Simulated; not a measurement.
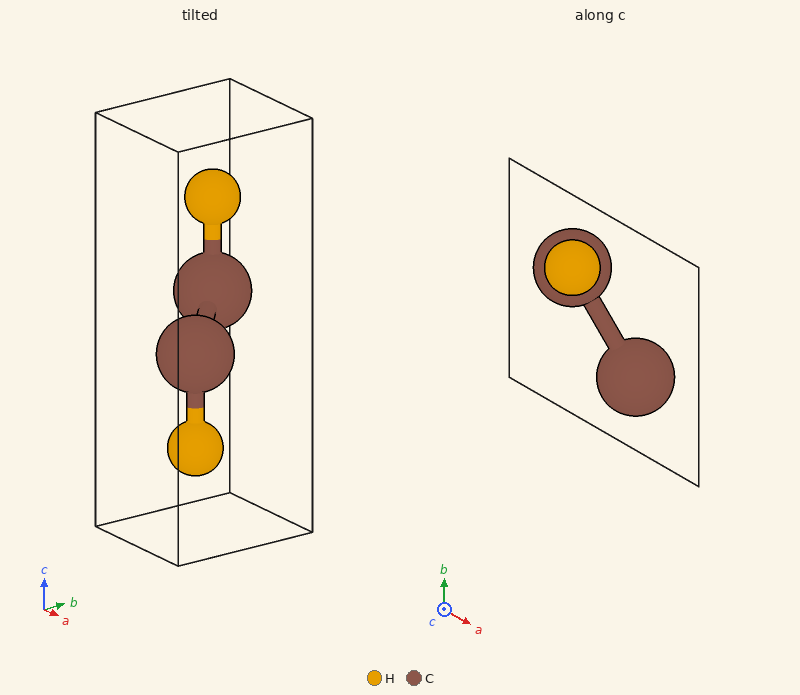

The figure gives a ball-and-stick picture of the atoms, viewed slightly off an axis and along the c axis. The edges of the conventional unit cell are marked.

Unit-cell dimensions: a = 2.305 Å, b = 2.305 Å, c = 4.444 Å, α = 90.00°, β = 90.00°, γ = 120.00°.

Q: Work out the formula from the picture.

A: HC. The cell holds 2 H, 2 C, counting shared atoms by their share.

Q: Determine the space group.

A: P-3m1 (No. 164), with H on 2d and C on 2d.

Q: How many neighbours does H have, and of what kind?

A: One C at about 1.0 Å.

Q: Describe the bonded network.

A: The contacts within bonding distance build HC layers parallel to (001).

The starting point was a structure listed in the Materials Project. Earlier steps of the study may have refined or changed the cell and positions. It was set up as input for a calculation with the program.

The PBE single point behind this (4 atoms in its input) lasted 0.03 s of wall time on one thread (processor not recorded). Launch command: `dft run input.yaml --threads 1 --pin off --max-ram 1331MiB --backend cpu --events-out ev --progress --plain --runs-dir out`. The program was a development build.
